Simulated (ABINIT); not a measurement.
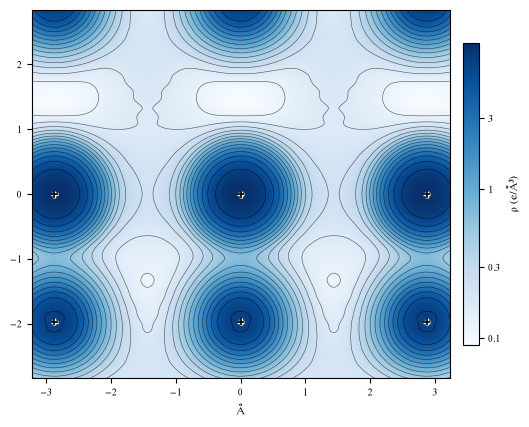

The valence electron density on a plane through atoms (crosses mark nuclei in the plane).

Theory: Kohn-Sham DFT of a periodic cell, PBE, JTH PAW PBE v2.0 (ABINIT).

Candidates:
A. BeTe, a = 5.54 Å, b = 5.54 Å, c = 5.54 Å, α = 90.00°, β = 90.00°, γ = 90.00°. Space group F-43m; computed pressure about 5 GPa in this cell.
B. CaIn, a = 3.84 Å, b = 3.84 Å, c = 3.84 Å, α = 90.00°, β = 90.00°, γ = 90.00°. Space group Pm-3m; a cell that goes back to a database of computed crystals (as listed there, or changed since), not necessarily the ambient phase.
C. TiO, a = 4.99 Å, b = 4.99 Å, c = 2.87 Å, α = 90.00°, β = 90.00°, γ = 120.00°. Space group P-62m; a cell that goes back to a database of computed crystals (as listed there, or changed since), not necessarily the ambient phase; computed pressure about 3 GPa in this cell.

Which candidate gave the map?

Answer. Candidate C: TiO on the (11̄0) plane of the conventional cell, which holds Ti and O. Ti–O (1.97 Å): the density is about 0.69 e/Å³ at the midpoint. Ti–Ti (2.87 Å): ρ is about 0.22 e/Å³ halfway.

Cost: 3 timed runs behind this (PBE single point; inputs of 2 to 6 atoms) needed 7.8 s to 2.3 min of wall time each, on one thread of various Intel Xeon processors. Launch command: `abinit run.abi > log 2>&1`. The hosts were shared with other jobs, which can slow a run.
